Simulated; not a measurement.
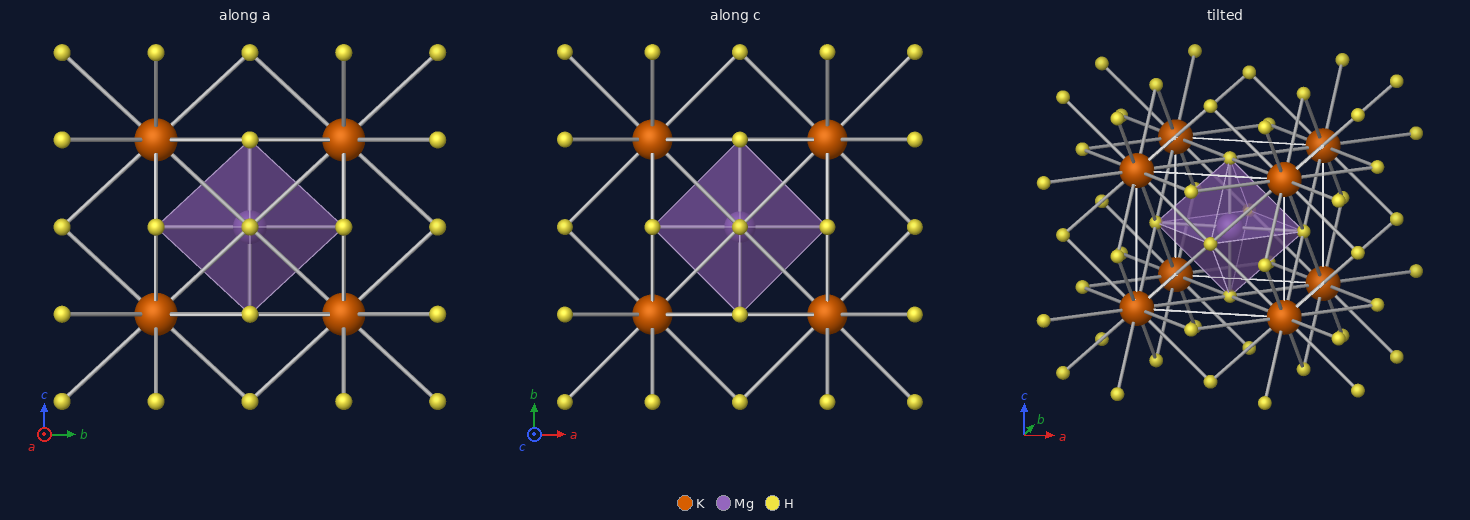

Drawn in the polyhedral manner and seen along the a axis, along the c axis and slightly off an axis. The conventional unit cell is drawn as a box. Some atoms of the next cells are drawn as well.

Caption:

The formula is KMgH3. The lattice is primitive tetragonal and the space group P4/mmm (No. 123). Atoms per cell: 5 (1 K, 1 Mg, 3 H). The polyhedra are MgH6 octahedra; they share corners. The coordination shell of K holds twelve H in a cuboctahedral arrangement. Around each Mg lie six H in a distorted octahedral arrangement. About every H there are four K and two Mg in a distorted octahedral arrangement. The bonds build a three-dimensional framework.

The structure was taken from a structure as deposited in the Crystallography Open Database. The cell was then strained or its atoms displaced on purpose. It was run through an electronic-structure code as a DFT input.

At this level of theory the cell isn't at rest (stretched, at -5 GPa), so its distances can differ from those at equilibrium, the more so the softer the solid.

Timing: the LDA single point behind this (5 atoms in its input) took 3.2 s of wall time on one thread (processor not recorded). The program was a development build.
